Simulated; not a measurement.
```cif
data_structure
_symmetry_space_group_name_H-M 'P 1'
_symmetry_Int_Tables_number 1
_cell_length_a 3.2822
_cell_length_b 3.2822
_cell_length_c 32.6832
_cell_angle_alpha 90.000
_cell_angle_beta 90.000
_cell_angle_gamma 120.000
_cell_volume 304.92
loop_
_atom_site_label
_atom_site_type_symbol
_atom_site_fract_x
_atom_site_fract_y
_atom_site_fract_z
_atom_site_occupancy
Se1 Se 0.33333 0.66667 0.44874 1
Mo1 Mo 0.00000 0.00000 0.49999 1
Se2 Se 0.33333 0.66667 0.55124 1
```

Computed without spin polarisation.

All numbers below come from DFT PBE+D3(BJ), scalar-relativistic, plane waves, PAW.

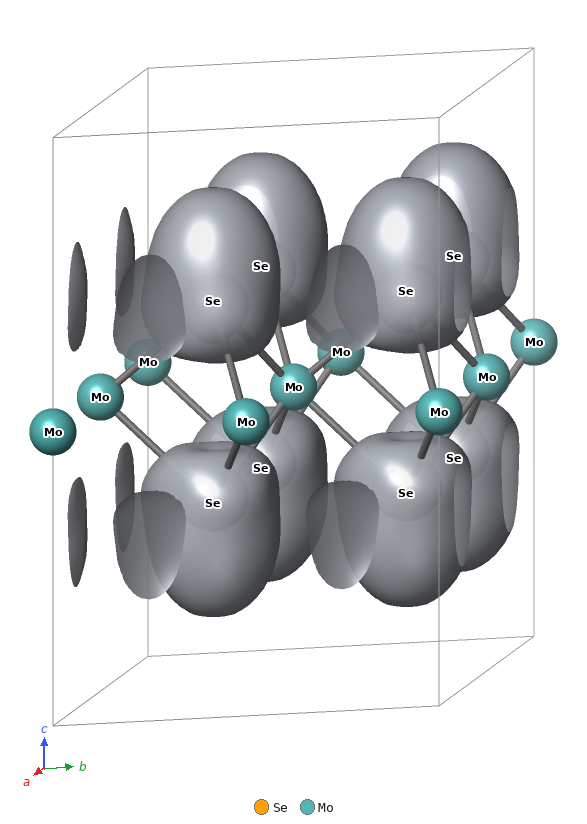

MoSe₂ (slab). Isosurface of the electron localisation function at 0.65 (grey), seen slightly off an axis. Core shells and regions of very low density are left out. Sticks mark near contacts.

What do the ELF domains correspond to?

Answer. At this value the surface marks out two regions wrapped around Se (the valence shell of each), counted in one cell of 3 atoms. Counts are for one cell; the picture repeats the cell along the surface. Profiles from the grid: Mo–Se (2.53 Å): the ELF is about 0.50 at the midpoint.

Does the calculation make it a metal, or give it a gap?

Answer. It is gapped, with a Kohn–Sham gap of 1.6 eV on the k-point mesh (the band edges may lie off the mesh, which would make the gap smaller).

The PBE+D3(BJ) single point behind this (3 atoms in its input) took 2.5 s of wall time on 4 threads of AMD EPYC 9R45 (Zen 5), with a peak memory of 0.67 GiB. The command was `dft run input.yaml --threads 4 --pin off --max-ram 10240MiB --backend cpu --events-out ev --progress --plain --runs-dir out`. The host was shared, and the program was a development build.
